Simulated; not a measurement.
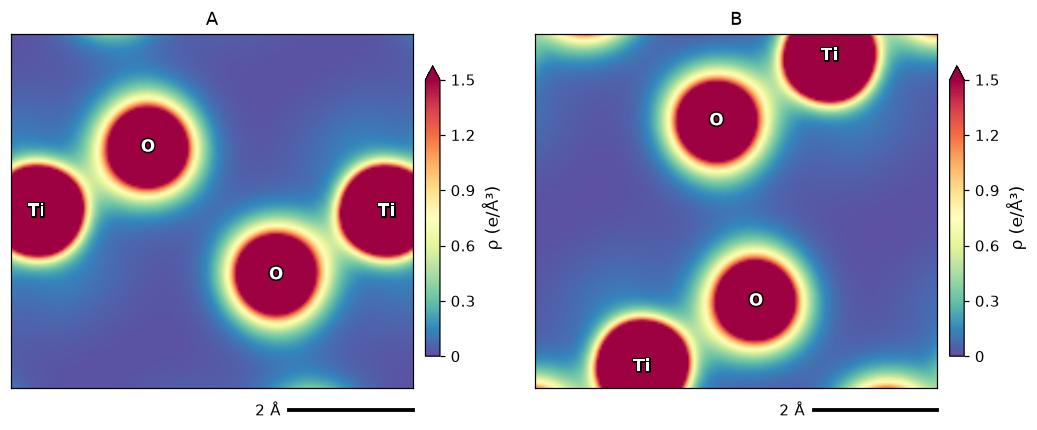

TiO₂. The valence electron density of two cells that differ in size, on the (11̄0) plane of each (indices in the axes of the calculation cell), at one length scale and on one colour scale: B has 14.1 Å³ an atom and A 13.1.

Space group C2/c; a cell that goes back to a database of computed crystals (as listed there, or changed since), not necessarily the ambient phase; computed without spin polarisation.

All numbers below come from DFT r2SCAN+U, scalar-relativistic, plane waves, PAW.

The larger cell:

```
Ti O
1.0
     2.87559   -2.87625    0.00000
     2.87559    2.87625    0.00000
    -2.79854    0.00000    5.09719
Ti O
2 4
Direct
  0.13411 0.86589 0.25000
  0.86589 0.13411 0.75000
  0.33122 0.08876 0.66715
  0.66878 0.91124 0.33285
  0.91124 0.66878 0.83285
  0.08876 0.33122 0.16715
```

The smaller cell: a = 3.975 Å, b = 3.975 Å, c = 5.683 Å, α = 109.89°, β = 109.89°, γ = 90.01°.

### What changes from the larger cell to the smaller?

From the larger cell to the smaller, one Ti–O contact goes from 2.13 to 2.08 Å, and the density at its midpoint from 0.5 to 0.55 e/Å³; the pressure goes from −29 to −22 GPa; the Kohn–Sham gap goes from 2.4 eV to 2.6 eV.

Of two timed runs behind this (r2SCAN+U single point; inputs of 6 atoms), the shorter took 30 s of wall time and the longer 39 s, on one thread of Intel Xeon Platinum 8375C (Ice Lake). Launch command: `dft run input.yaml --threads 1 --pin off --max-ram 2560MiB --backend cpu --events-out ev --progress --plain --runs-dir out`. The hosts were shared, and the program was a development build.
